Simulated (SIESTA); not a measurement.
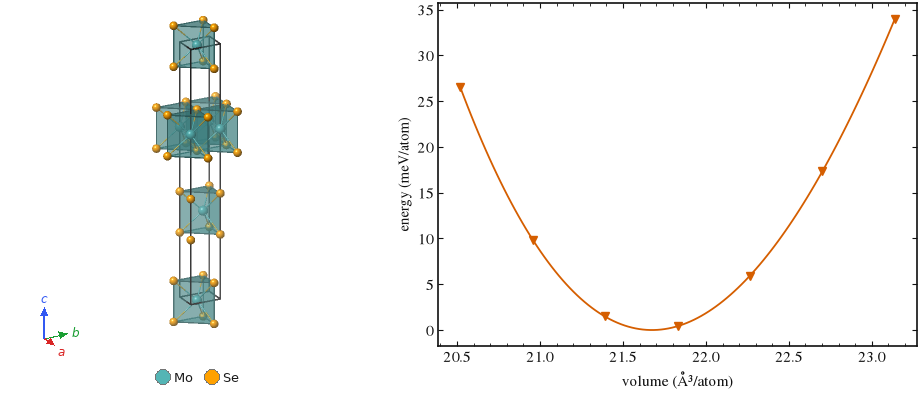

Plotted: energy against volume for MoSe₂, space group R3m (No. 160). The conventional cell is drawn beside the plot.

Structure:
```
Mo Se
1.0
     1.66007    0.95844    6.85979
    -1.66007    0.95844    6.85979
     0.00000   -1.91688    6.85979
Mo Se
1 2
Direct
  0.66676 0.66676 0.66676
  0.25306 0.25306 0.25306
  0.41384 0.41384 0.41384
```

How it was computed, with SIESTA 5.4.2: DFT in numerical atomic orbitals with pseudopotentials, no spin polarisation; energies at scaled volumes of the given cell, shape and fractions fixed, counted from the fit's minimum, third-order Birch-Murnaghan fit. Level: LDA.

```json
{"setting": "k mesh", "value": "9×9×9"}
{"setting": "occupations", "value": "Fermi–Dirac"}
{"setting": "smearing width", "value": "0.05 eV"}
{"setting": "potentials", "value": "PseudoDojo 0.4 standard, converted to PSML, two zetas on semicore shells"}
{"setting": "program settings", "value": "basis DZP, mesh cutoff 800 Ry"}
```

This calculation gives: equilibrium volume 21.68 Å³/atom and bulk modulus 124 GPa.

Now the level changes from LDA to PBEsol. What happens?

The equilibrium volume rises from 21.68 to 22.09 Å³/atom (+1.9 %) and the bulk modulus falls from 124 to 118 GPa (−4.8 %).

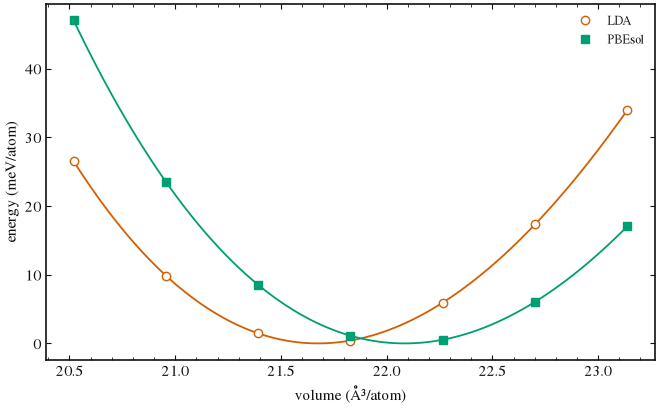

The two results together.

For both, limits of the calculation: mulliken charges of long orbitals; the atomic fractions, and in a volume scan the shape, are frozen while scaling, which makes layered, chain and framework solids too stiff.

V0 and the bulk modulus come from third-order Birch–Murnaghan fits.

Wall-clock times with 3 atoms in the input: LDA single point (7 runs), 5.6 to 7.3 min each; PBEsol single point (7 runs), 5.7 to 7.8 min each; LDA equation of state, 43 min; PBEsol equation of state, 46 min. They ran on one thread of Arm Neoverse V1. This isn't a like-for-like benchmark. The hosts were shared, so the times are rough.
